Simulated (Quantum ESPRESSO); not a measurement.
## Run report: Ti$_{3}$AlN, single-point calculation

System: Ti$_{3}$AlN (Pm-3m, 5 atoms in the cell).
Method: Kohn-Sham DFT of a periodic cell, PBE, SSSP 1.3 efficiency PBE, no spin polarisation (Quantum ESPRESSO 7.5).

The structure derives from a Materials Project entry. The volume is scaled by 0.98.

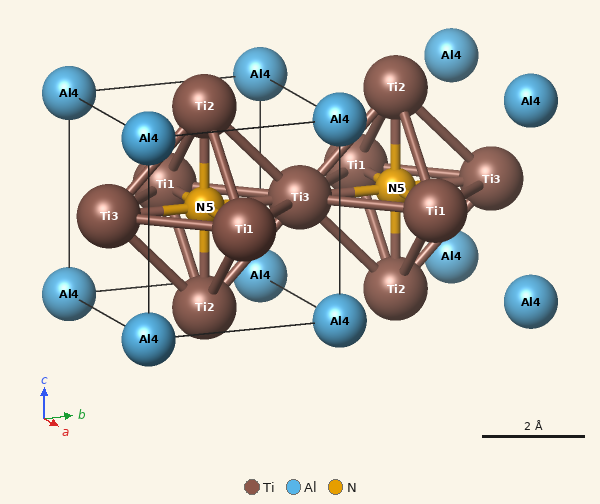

Figure 1. The structure (ball-and-stick view of the cell of the calculation, repeated 1 × 2 × 1, seen slightly off an axis; atoms are numbered from 1 in the order of the input).

### Input
```
&CONTROL
  calculation = 'scf'
  prefix = 'pwscf'
  outdir = './tmp'
  pseudo_dir = './pseudo'
  tprnfor = .true.
  tstress = .true.
  disk_io = 'nowf'
/
&SYSTEM
  ibrav = 0
  nat = 5
  ntyp = 3
  ecutwfc = 60
  ecutrho = 480
  nbnd = 31
  occupations = 'smearing'
  smearing = 'fd'
  degauss = 0.00367493
/
&ELECTRONS
  conv_thr = 1d-09
  electron_maxstep = 120
  mixing_beta = 0.5
/
ATOMIC_SPECIES
Ti    47.8670 ti_pbe_v1.4.uspp.F.UPF
Al    26.9815 Al.pbe-n-kjpaw_psl.1.0.0.UPF
N     14.0070 N.pbe-n-radius_5.UPF
CELL_PARAMETERS angstrom
   4.0893768240    0.0000000000    0.0000000000
   0.0000000000    4.0893768240    0.0000000000
   0.0000000000    0.0000000000    4.0893768240
ATOMIC_POSITIONS crystal
Ti     0.0000000000    0.5000000000    0.5000000000
Ti     0.5000000000    0.5000000000    0.0000000000
Ti     0.5000000000    0.0000000000    0.5000000000
Al     0.0000000000    0.0000000000    0.0000000000
N      0.5000000000    0.5000000000    0.5000000000
K_POINTS automatic
7 7 7 0 0 0
```

Command:
```bash
OMP_NUM_THREADS=1 pw.x -in pw.in > pw.out
```

### Log
```
This program is part of the open-source Quantum ESPRESSO suite
     for quantum simulation of materials; please cite
         "P. Giannozzi et al., J. Phys.:Condens. Matter 21 395502 (2009);
         "P. Giannozzi et al., J. Phys.:Condens. Matter 29 465901 (2017);
         "P. Giannozzi et al., J. Chem. Phys. 152 154105 (2020);
          URL
     in publications or presentations arising from this work. More details at

     file Al.pbe-n-kjpaw_psl.1.0.0.UPF: wavefunction(s)  3S 3P renormalized
     Message from routine setup:
     using ibrav=0 with symmetry is DISCOURAGED, use correct ibrav instead

     G-vector sticks info
     --------------------
     sticks:   dense  smooth     PW     G-vecs:    dense   smooth      PW
     Sum        2285    1137    333                82057    28991    4553

     Using Slab Decomposition

     bravais-lattice index     =            0
     lattice parameter (alat)  =       7.7278  a.u.
     unit-cell volume          =     461.4961 (a.u.)^3
     number of atoms/cell      =            5
     number of atomic types    =            3
     number of electrons       =        44.00
     number of Kohn-Sham states=           31
     kinetic-energy cutoff     =      60.0000  Ry
     charge density cutoff     =     480.0000  Ry
     scf convergence threshold =      1.0E-09
     mixing beta               =       0.5000
     number of iterations used =            8  plain     mixing
     Exchange-correlation= PBE
                           (   1   4   3   4   0   0   0)

     celldm(1)=   7.727802  celldm(2)=   0.000000  celldm(3)=   0.000000
     celldm(4)=   0.000000  celldm(5)=   0.000000  celldm(6)=   0.000000

     crystal axes: (cart. coord. in units of alat)
               a(1) = (   1.000000   0.000000   0.000000 )
               a(2) = (   0.000000   1.000000   0.000000 )
               a(3) = (   0.000000   0.000000   1.000000 )

     reciprocal axes: (cart. coord. in units 2 pi/alat)
               b(1) = (  1.000000  0.000000  0.000000 )
               b(2) = (  0.000000  1.000000  0.000000 )
               b(3) = (  0.000000  0.000000  1.000000 )

     PseudoPot. # 1 for Ti read from file:
     ti_pbe_v1.4.uspp.F.UPF
     Pseudo is Ultrasoft + core correction, Zval = 12.0
     Generated by new atomic code, or converted to UPF format
     Using radial grid of  851 points,  6 beta functions with:
                l(1) =   0
                l(2) =   0
                l(3) =   1
                l(4) =   1
                l(5) =   2
                l(6) =   2
     Q(r) pseudized with  6 coefficients,  rinner =    1.000   1.000   1.000
                                                       1.000   1.000

     PseudoPot. # 2 for Al read from file:
     Al.pbe-n-kjpaw_psl.1.0.0.UPF
     Pseudo is Projector augmented-wave + core cor, Zval =  3.0
     Generated using "atomic" code by A. Dal Corso  v.5.1
     Shape of augmentation charge: PSQ
     Using radial grid of 1135 points,  6 beta functions with:
                l(1) =   0
                l(2) =   0
                l(3) =   1
                l(4) =   1
                l(5) =   2
                l(6) =   2
     Q(r) pseudized with 0 coefficients

     PseudoPot. # 3 for N  read from file:
     N.pbe-n-radius_5.UPF
     Pseudo is Ultrasoft + core correction, Zval =  5.0
     Generated using "atomic" code by A. Dal Corso  v.5.1
     Using radial grid of 1085 points,  4 beta functions with:
                l(1) =   0
                l(2) =   0
                l(3) =   1
                l(4) =   1
     Q(r) pseudized with 0 coefficients

     atomic species   valence    mass     pseudopotential
     Ti               12.00    47.86700     Ti( 1.00)
     Al                3.00    26.98150     Al( 1.00)
     N                 5.00    14.00700     N ( 1.00)

     48 Sym. Ops., with inversion, found

   Cartesian axes

     site n.     atom                  positions (alat units)
         1        Ti     tau(   1) = (   0.0000000   0.5000000   0.5000000  )
         2        Ti     tau(   2) = (   0.5000000   0.5000000   0.0000000  )
         3        Ti     tau(   3) = (   0.5000000   0.0000000   0.5000000  )
         4        Al     tau(   4) = (   0.0000000   0.0000000   0.0000000  )
         5        N      tau(   5) = (   0.5000000   0.5000000   0.5000000  )

     number of k points=    20  Fermi-Dirac smearing, width (Ry)=  0.0037
                       cart. coord. in units 2pi/alat
        k(    1) = (   0.0000000   0.0000000   0.0000000), wk =   0.0058309
        k(    2) = (   0.0000000   0.0000000   0.1428571), wk =   0.0349854
        k(    3) = (   0.0000000   0.0000000   0.2857143), wk =   0.0349854
        k(    4) = (   0.0000000   0.0000000   0.4285714), wk =   0.0349854
        k(    5) = (   0.0000000   0.1428571   0.1428571), wk =   0.0699708
        k(    6) = (   0.0000000   0.1428571   0.2857143), wk =   0.1399417
        k(    7) = (   0.0000000   0.1428571   0.4285714), wk =   0.1399417
        k(    8) = (   0.0000000   0.2857143   0.2857143), wk =   0.0699708
        k(    9) = (   0.0000000   0.2857143   0.4285714), wk =   0.1399417
        k(   10) = (   0.0000000   0.4285714   0.4285714), wk =   0.0699708
        k(   11) = (   0.1428571   0.1428571   0.1428571), wk =   0.0466472
        k(   12) = (   0.1428571   0.1428571   0.2857143), wk =   0.1399417
        k(   13) = (   0.1428571   0.1428571   0.4285714), wk =   0.1399417
        k(   14) = (   0.1428571   0.2857143   0.2857143), wk =   0.1399417
        k(   15) = (   0.1428571   0.2857143   0.4285714), wk =   0.2798834
        k(   16) = (   0.1428571   0.4285714   0.4285714), wk =   0.1399417
        k(   17) = (   0.2857143   0.2857143   0.2857143), wk =   0.0466472
        k(   18) = (   0.2857143   0.2857143   0.4285714), wk =   0.1399417
        k(   19) = (   0.2857143   0.4285714   0.4285714), wk =   0.1399417
        k(   20) = (   0.4285714   0.4285714   0.4285714), wk =   0.0466472

     Dense  grid:    82057 G-vectors     FFT dimensions: (  54,  54,  54)

     Smooth grid:    28991 G-vectors     FFT dimensions: (  40,  40,  40)

     Check: negative core charge=   -0.000007

     Initial potential from superposition of free atoms

     starting charge      40.9976, renormalised to      44.0000

     negative rho (up, down):  3.834E-03 0.000E+00
     Starting wfcs are   38 randomized atomic wfcs

     Self-consistent Calculation

     iteration #  1     ecut=    60.00 Ry     beta= 0.50
     Davidson diagonalization with overlap
     ethr =  1.00E-02,  avg # of iterations =  3.2

     negative rho (up, down):  4.740E-03 0.000E+00

     total energy              =    -417.17560597 Ry
     estimated scf accuracy    <       1.67577987 Ry

     iteration #  2     ecut=    60.00 Ry     beta= 0.50
     Davidson diagonalization with overlap
     ethr =  3.81E-03,  avg # of iterations =  3.5

     negative rho (up, down):  2.816E-03 0.000E+00

     total energy              =    -417.65056083 Ry
     estimated scf accuracy    <       0.76076614 Ry

     iteration #  3     ecut=    60.00 Ry     beta= 0.50
     Davidson diagonalization with overlap
     ethr =  1.73E-03,  avg # of iterations =  2.4

     negative rho (up, down):  2.105E-03 0.000E+00

     total energy              =    -417.78710186 Ry
     estimated scf accuracy    <       0.02231439 Ry

     iteration #  4     ecut=    60.00 Ry     beta= 0.50
     Davidson diagonalization with overlap
     ethr =  5.07E-05,  avg # of iterations =  4.5

     negative rho (up, down):  1.634E-03 0.000E+00

     total energy              =    -417.79496569 Ry
     estimated scf accuracy    <       0.00524238 Ry

     iteration #  5     ecut=    60.00 Ry     beta= 0.50
     Davidson diagonalization with overlap
     ethr =  1.19E-05,  avg # of iterations =  5.3

     negative rho (up, down):  1.613E-03 0.000E+00

     total energy              =    -417.79604235 Ry
     estimated scf accuracy    <       0.00013733 Ry

     iteration #  6     ecut=    60.00 Ry     beta= 0.50
     Davidson diagonalization with overlap
     ethr =  3.12E-07,  avg # of iterations =  5.5

     negative rho (up, down):  1.584E-03 0.000E+00

     total energy              =    -417.79610966 Ry
     estimated scf accuracy    <       0.00002190 Ry

     iteration #  7     ecut=    60.00 Ry     beta= 0.50
     Davidson diagonalization with overlap
     ethr =  4.98E-08,  avg # of iterations =  2.1

     negative rho (up, down):  1.580E-03 0.000E+00

     total energy              =    -417.79611091 Ry
     estimated scf accuracy    <       0.00000199 Ry

     iteration #  8     ecut=    60.00 Ry     beta= 0.50
     Davidson diagonalization with overlap
     ethr =  4.53E-09,  avg # of iterations =  5.5

     negative rho (up, down):  1.581E-03 0.000E+00

     total energy              =    -417.79611148 Ry
     estimated scf accuracy    <       0.00000068 Ry

     iteration #  9     ecut=    60.00 Ry     beta= 0.50
     Davidson diagonalization with overlap
     ethr =  1.56E-09,  avg # of iterations =  3.9

     negative rho (up, down):  1.581E-03 0.000E+00

     total energy              =    -417.79611159 Ry
     estimated scf accuracy    <          4.5E-09 Ry

     iteration # 10     ecut=    60.00 Ry     beta= 0.50
     Davidson diagonalization with overlap
     ethr =  1.03E-11,  avg # of iterations =  4.8

     negative rho (up, down):  1.581E-03 0.000E+00

     total energy              =    -417.79611159 Ry
     estimated scf accuracy    <       0.00000001 Ry

     iteration # 11     ecut=    60.00 Ry     beta= 0.50
     Davidson diagonalization with overlap
     ethr =  1.03E-11,  avg # of iterations =  3.9

     negative rho (up, down):  1.581E-03 0.000E+00

     End of self-consistent calculation

          k = 0.0000 0.0000 0.0000 (  3695 PWs)   bands (ev):

   -43.5131 -43.3695 -43.3695 -20.0197 -20.0197 -20.0197 -19.6761 -19.6761
   -19.6761 -19.5067 -19.5067 -19.5067  -2.8340   5.9097   9.6944   9.6944
     9.6944  11.3877  11.3877  11.6745  11.6745  11.6745  14.7912  14.7912
    14.7912  15.1445  15.1445  15.1445  15.6346  15.6346  16.6924

          k = 0.0000 0.0000 0.1429 (  3655 PWs)   bands (ev):

   -43.5068 -43.3758 -43.3695 -20.0053 -20.0053 -19.9994 -19.6808 -19.6808
   -19.6780 -19.5377 -19.5168 -19.5168  -2.7221   6.0545   9.2174   9.5719
     9.5719  11.2319  11.5703  11.7279  11.7279  11.7507  14.4187  14.4904
    14.4904  14.6656  15.6425  15.7694  15.7694  16.4148  16.5175

          k = 0.0000 0.0000 0.2857 (  3643 PWs)   bands (ev):

   -43.4898 -43.3927 -43.3693 -19.9683 -19.9683 -19.9400 -19.6964 -19.6964
   -19.6823 -19.6211 -19.5392 -19.5392  -2.4550   6.3817   8.4442   9.3420
     9.3420  10.5074  11.7527  11.7527  11.9477  12.0598  14.0172  14.3593
    14.5291  14.5291  15.6273  16.0572  16.1490  16.1490  17.1253

          k = 0.0000 0.0000 0.4286 (  3591 PWs)   bands (ev):

   -43.4695 -43.4129 -43.3692 -19.9309 -19.9309 -19.8477 -19.7326 -19.7177
   -19.7177 -19.6857 -19.5561 -19.5561  -2.2223   6.5136   8.3647   9.1873
     9.1873   9.4982  11.7125  11.7125  12.1466  12.6007  14.0196  14.0746
    14.8296  14.8296  15.3260  15.8049  15.9018  15.9018  17.0276

          k = 0.0000 0.1429 0.1429 (  3639 PWs)   bands (ev):

   -43.5007 -43.3785 -43.3727 -20.0242 -19.9906 -19.9507 -19.7065 -19.6846
   -19.6610 -19.5813 -19.5282 -19.5063  -2.6104   6.1962   9.0079   9.2310
     9.4531  11.2811  11.3685  11.7058  11.8962  11.9196  14.1520  14.2087
    14.5075  14.9119  15.3082  15.9907  16.2153  16.2986  16.9159

          k = 0.0000 0.1429 0.2857 (  3632 PWs)   bands (ev):

   -43.4844 -43.3934 -43.3738 -20.0125 -19.9527 -19.8812 -19.7491 -19.6977
   -19.6568 -19.6380 -19.5539 -19.5192  -2.3438   6.5117   8.3120   8.9595
     9.2285  10.6008  11.4622  11.7146  12.1694  12.2682  13.9660  14.0908
    14.4750  14.9381  15.3487  15.8948  16.1790  16.4786  16.7222

          k = 0.0000 0.1429 0.4286 (  3623 PWs)   bands (ev):

   -43.4647 -43.4128 -43.3738 -19.9806 -19.9137 -19.8291 -19.7821 -19.7175
   -19.7141 -19.6299 -19.5738 -19.5426  -2.1110   6.6021   8.2491   8.7122
     9.0767   9.7463  11.5110  11.6929  12.3694  12.7518  13.8665  13.9900
    14.8322  15.0414  15.0581  15.6919  15.9100  16.4163  16.7833

          k = 0.0000 0.2857 0.2857 (  3630 PWs)   bands (ev):

   -43.4697 -43.3984 -43.3831 -20.0417 -19.9114 -19.8270 -19.8130 -19.7036
   -19.6844 -19.6078 -19.5902 -19.5045  -2.0773   6.8071   7.8281   8.4734
     9.0117  10.7132  10.9256  11.6807  12.5706  12.6503  13.6940  14.0241
    14.6301  15.2136  15.2447  15.4575  16.2520  16.2789  16.7523

          k = 0.0000 0.2857 0.4286 (  3620 PWs)   bands (ev):

   -43.4513 -43.4128 -43.3867 -20.0452 -19.8882 -19.8663 -19.7597 -19.7183
   -19.7174 -19.6223 -19.5698 -19.5144  -1.8436   6.8142   7.6496   8.2804
     8.8638  10.1692  11.0333  11.6505  12.8664  13.1169  13.6055  13.8425
    14.6754  15.1612  15.3246  15.3504  15.8612  16.3547  16.8198

          k = 0.0000 0.4286 0.4286 (  3612 PWs)   bands (ev):

   -43.4332 -43.4144 -43.4029 -20.0833 -19.9311 -19.8048 -19.7401 -19.7273
   -19.7188 -19.6831 -19.5293 -19.4983  -1.6080   6.9730   7.0504   8.1806
     8.7179  10.5444  10.6454  11.6127  13.3056  13.4791  13.5155  13.7423
    14.4651  14.8556  15.2030  15.4934  15.6023  16.2122  17.0019

          k = 0.1429 0.1429 0.1429 (  3647 PWs)   bands (ev):

   -43.4950 -43.3784 -43.3784 -20.0510 -19.9382 -19.9382 -19.7066 -19.7066
   -19.6465 -19.6311 -19.5132 -19.5132  -2.4991   6.3340   8.9240   8.9240
     9.2092  11.3599  11.3599  11.4540  12.0656  12.0656  13.8849  14.4468
    14.4468  15.0546  15.0546  15.7934  16.0378  16.8760  16.9816

          k = 0.1429 0.1429 0.2857 (  3628 PWs)   bands (ev):

   -43.4793 -43.3939 -43.3782 -20.0582 -19.9041 -19.8677 -19.7453 -19.7347
   -19.6777 -19.6296 -19.5301 -19.5228  -2.2328   6.6342   8.2089   8.7498
     8.9364  10.6869  11.4255  11.5424  12.3315  12.4158  13.8824  14.1544
    14.5486  14.9909  15.1162  15.6389  16.0791  16.7134  17.0612

          k = 0.1429 0.1429 0.4286 (  3615 PWs)   bands (ev):

   -43.4603 -43.4128 -43.3781 -20.0441 -19.8596 -19.8395 -19.7893 -19.7774
   -19.6595 -19.6177 -19.5574 -19.5461  -1.9999   6.6746   8.1633   8.6227
     8.6311   9.9401  11.4111  11.6430  12.5590  12.8712  13.8252  13.9891
    14.6048  15.0065  15.1698  15.4885  16.0615  16.4393  17.0906

          k = 0.1429 0.2857 0.2857 (  3614 PWs)   bands (ev):

   -43.4655 -43.3983 -43.3871 -20.1007 -19.8736 -19.8304 -19.8061 -19.7323
   -19.6934 -19.5998 -19.5474 -19.5064  -1.9665   6.9035   7.7723   8.2970
     8.6676  10.7468  11.0306  11.5673  12.6954  12.7335  13.7985  14.0739
    14.5403  15.0630  15.1740  15.1774  16.2457  16.5130  17.0251

          k = 0.1429 0.2857 0.4286 (  3620 PWs)   bands (ev):

   -43.4481 -43.4127 -43.3897 -20.1179 -19.8915 -19.8215 -19.8091 -19.7562
   -19.6489 -19.5781 -19.5672 -19.5159  -1.7323   6.8390   7.6090   8.1912
     8.4513  10.3226  11.0657  11.6317  12.9938  13.1723  13.7007  13.8656
    14.3479  14.9753  15.1844  15.3512  16.1302  16.5173  17.0758

          k = 0.1429 0.4286 0.4286 (  3610 PWs)   bands (ev):

   -43.4316 -43.4143 -43.4043 -20.1608 -19.9310 -19.8179 -19.8172 -19.7111
   -19.6415 -19.6117 -19.5292 -19.4983  -1.4961   6.9465   7.0038   8.1343
     8.3132  10.6654  10.7807  11.6350  13.3935  13.4858  13.6127  13.7453
    14.1391  14.5485  15.2256  15.4686  15.9347  16.5625  17.0272

          k = 0.2857 0.2857 0.2857 (  3620 PWs)   bands (ev):

   -43.4541 -43.3981 -43.3981 -20.1754 -19.8612 -19.8612 -19.8439 -19.6790
   -19.6790 -19.5796 -19.5129 -19.5129  -1.6995   7.1049   7.6492   7.6492
     8.3035  10.7397  11.3226  11.3226  12.9763  12.9763  13.8922  14.1308
    14.1308  14.7425  15.1629  15.1629  16.4963  16.7793  16.9549

          k = 0.2857 0.2857 0.4286 (  3622 PWs)   bands (ev):

   -43.4392 -43.4127 -43.3980 -20.2174 -19.8970 -19.8816 -19.8538 -19.6714
   -19.5924 -19.5581 -19.5235 -19.5214  -1.4636   6.8777   7.4980   7.5536
     8.1296  10.6655  11.1408  11.6160  13.2626  13.3445  13.7505  13.8641
    13.9003  14.4980  15.2457  15.3608  16.5309  16.5941  17.0882

          k = 0.2857 0.4286 0.4286 (  3625 PWs)   bands (ev):

   -43.4272 -43.4141 -43.4082 -20.2764 -19.9303 -19.8885 -19.8880 -19.6029
   -19.5717 -19.5396 -19.5287 -19.4991  -1.2250   6.8794   6.8996   7.4571
     8.0623  10.9982  11.1756  11.6807  13.4669  13.4942  13.6376  13.7192
    13.7470  14.1551  15.2811  15.3901  16.4080  16.8115  16.8401

          k = 0.4286 0.4286 0.4286 (  3596 PWs)   bands (ev):

   -43.4210 -43.4139 -43.4139 -20.3467 -19.9312 -19.9280 -19.9280 -19.5336
   -19.5336 -19.5253 -19.5019 -19.5019  -0.9828   6.8171   6.8171   6.8210
     8.0041  11.4253  11.6681  11.6681  13.2849  13.2849  13.4012  13.7572
    13.7572  13.9081  15.3260  15.3260  16.6839  16.6839  16.7175

     the Fermi energy is    13.5253 ev

!    total energy              =    -417.79611159 Ry
     estimated scf accuracy    <          1.1E-10 Ry
     smearing contrib. (-TS)   =      -0.00258408 Ry
     internal energy E=F+TS    =    -417.79352752 Ry

     The total energy is F=E-TS. E is the sum of the following terms:
     one-electron contribution =    -157.07105316 Ry
     hartree contribution      =      96.57953975 Ry
     xc contribution           =     -62.52094437 Ry
     ewald contribution        =    -260.08657206 Ry
     one-center paw contrib.   =     -34.69449769 Ry

     convergence has been achieved in  11 iterations

     negative rho (up, down):  1.581E-03 0.000E+00

     Forces acting on atoms (cartesian axes, Ry/au):

     atom    1 type  1   force =     0.00000000    0.00000000    0.00000000
     atom    2 type  1   force =     0.00000000    0.00000000    0.00000000
     atom    3 type  1   force =     0.00000000    0.00000000    0.00000000
     atom    4 type  2   force =     0.00000000    0.00000000    0.00000000
     atom    5 type  3   force =     0.00000000    0.00000000    0.00000000

     Total force =     0.000000     Total SCF correction =     0.000000

     Computing stress (Cartesian axis) and pressure

     negative rho (up, down):  1.581E-03 0.000E+00
          total   stress  (Ry/bohr**3)                   (kbar)     P=       45.49
   0.00030923   0.00000000   0.00000000           45.49        0.00        0.00
   0.00000000   0.00030923   0.00000000            0.00       45.49        0.00
   0.00000000   0.00000000   0.00030923            0.00        0.00       45.49

=------------------------------------------------------------------------------=
   JOB DONE.
=------------------------------------------------------------------------------=
```

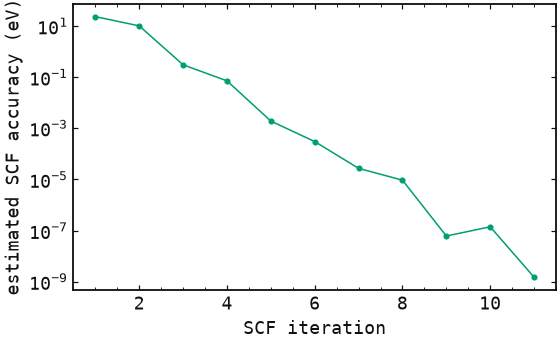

Figure 2. Convergence of the self-consistent field: estimated SCF accuracy against the iteration. The field takes 11 iterations in all.

### Summary

| quantity | value |
| --- | --- |
| outcome | converged |
| space group (tolerance 0.01 Å) | Pm-3m (221) |
| electrons treated | 44 |
| free energy | −5684.4057 eV |
| Fermi energy | 13.525 eV |
| gap on the k-point mesh | none (metallic) |
| pressure | 4.55 GPa |
| largest force (length of the vector) | under 0.001 eV/Å |
| hardware | 1 thread of Arm Neoverse V1, 24 GiB of memory available, shared host |
| wall time | 66 s |
| peak memory | 0.36 GiB |

Notes on the run: negative rho.
